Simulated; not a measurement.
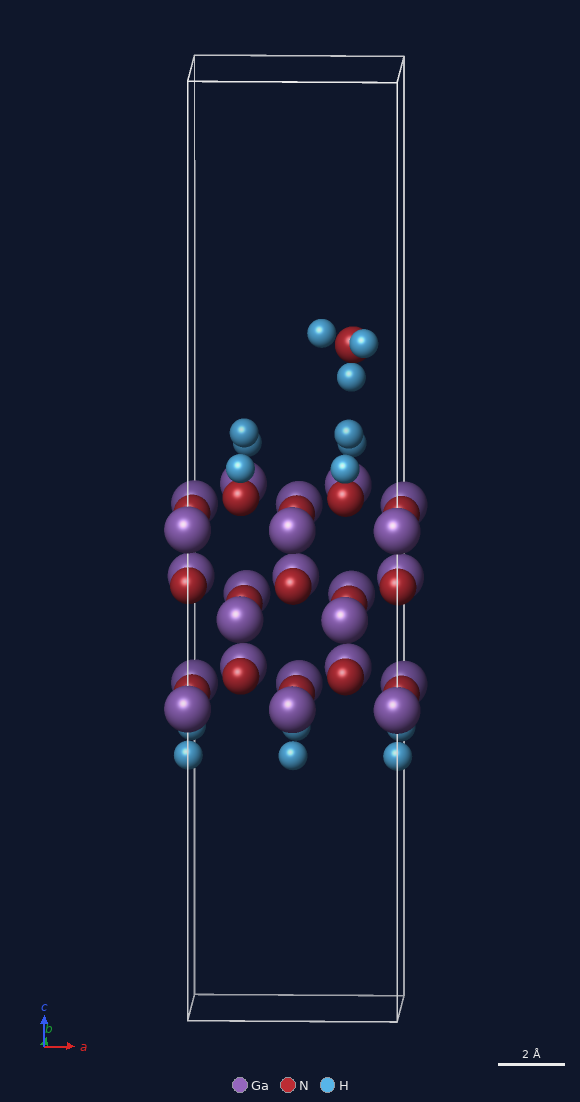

View from the side at a slight tilt, drawn as a spheres-only model. The simulation cell is drawn as a box. Finite groups of bonded atoms are drawn whole.

Ga$_{12}$H$_{11}$N$_{13}$, a = 6.39 Å, b = 5.21 Å, c = 28.99 Å, α = 90.00°, β = 90.00°, γ = 90.00°.

Theory: DFT PBE+D3(BJ), scalar-relativistic, plane waves, PAW. Numerical settings: a cutoff energy of 420 eV, a 3×3×1 grid in reciprocal space, Gaussian smearing of 0.05 eV, no spin polarisation.

Question: Predict the gap.

Answer: A semiconductor at this level, with a gap of 2.87 eV on the k-mesh (the true edges may lie between mesh points, so the gap can be somewhat smaller).

Origin of the cell: a structure based on an entry of the Crystallography Open Database, from which, or from its relaxed cell, a slab was cut and an adsorbate added. The atoms were relaxed in a fixed cell with DFT PBE+D3(BJ), scalar-relativistic, plane waves, PAW, but for twelve held in place.

Some atoms or directions were held in place while the rest relaxed, and force components of up to 0.9 eV/Å remain.

The PBE+D3(BJ) relaxation behind this (36 atoms in its input) took 8.4 min of wall time on 4 threads of Arm Neoverse V1, with a peak memory of 3 GiB. Launch command: `dft run input.yaml --threads 4 --pin off --max-ram 10240MiB --backend cpu --events-out ev --progress --plain --runs-dir out`. The host was shared, so the time is rough. The program was a development build.
